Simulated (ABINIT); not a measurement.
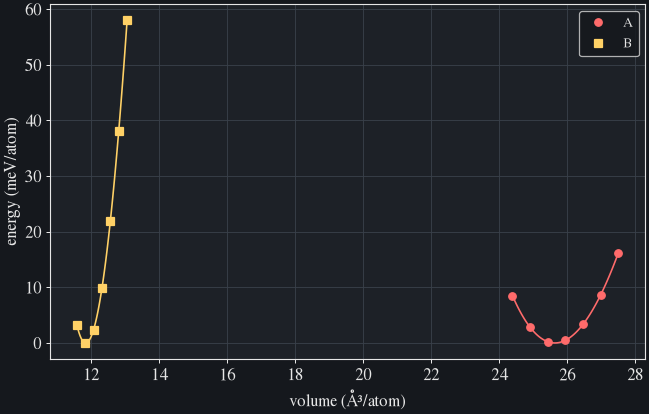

The figure compares two calculations of the energy against volume, each curve from its own zero. The first is for NdAl, space group Pm-3m (No. 221).

The cell holds 2 atoms.

Calculation (ABINIT 10.8.3): plane-wave DFT, collinear spins; energies at scaled volumes of the given cell, shape and fractions fixed, counted from the fit's minimum, third-order Birch-Murnaghan fit. Level: PBE, collinear spin.

- k mesh: 7×7×7
- occupations: Fermi–Dirac
- smearing width: 0.05 eV
- potentials: JTH PAW PBE v2.0
- wave cutoff: 544.2 eV
- program settings: ecut fine grid 1088.46 eV

In the second, Nd is replaced by Fe on all its sites, which gives AlFe in the same structure. The second calculation uses wave cutoff 707.496 eV and k mesh 9×9×9.

### Which of A and B is the second calculation, and what did the change do?

B. The equilibrium volume falls from 25.64 to 11.84 Å³/atom (−54 %) and the bulk modulus rises from 42.0 to 175.6 GPa (+318 %).

For NdAl, limits of the calculation: may lie on a higher state; pressures at fixed basis lie under the slope of the energies.

For AlFe, limits of the calculation: pressures at fixed basis lie under the slope of the energies.

V0 and the bulk modulus come from third-order Birch–Murnaghan fits.

Run times: of two timed runs behind this (PBE equation of state; inputs of 2 atoms), the shorter took 4.3 min of wall time and the longer 6 min, on one thread of Arm Neoverse V1. Launch command: `abinit run.abi > log 2>&1`. The hosts were shared with other jobs.
